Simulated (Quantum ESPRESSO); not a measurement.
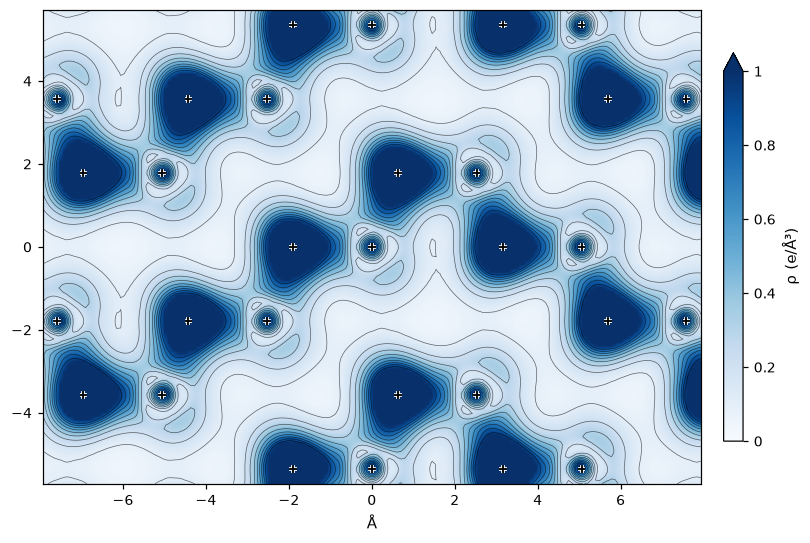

The valence electron density on a plane through atoms (crosses mark nuclei in the plane).

Theory: Kohn-Sham DFT of a periodic cell, PBE, SSSP 1.3 efficiency PBE (Quantum ESPRESSO 7.5).

Candidates:
A. HfTe2, a = 3.99 Å, b = 3.99 Å, c = 7.03 Å, α = 90.00°, β = 90.00°, γ = 120.00°. Space group P-3m1; a structure from a database of computed crystals, not necessarily the ambient phase.
B. SiC, a = 3.10 Å, b = 3.09 Å, c = 15.17 Å, α = 90.00°, β = 90.00°, γ = 120.00°. Space group P6₃mc.
C. W, a = 4.06 Å, b = 4.06 Å, c = 4.06 Å, α = 90.00°, β = 90.00°, γ = 90.00°. Space group Fm-3m; computed pressure about −5 GPa in this cell.

Q: Which system is this?

A: Candidate B: SiC on the (110) plane of the conventional cell, which holds Si and C. Si–C (1.90 Å): ρ at the midpoint is about 0.88 e/Å³.

Timing: 3 timed runs behind this (PBE single point) took 13 s to 3.2 min of wall time each, on one thread of AMD EPYC 7R43 (Zen 3) or Arm Neoverse V1. The hosts were shared with other jobs, which can slow a run.
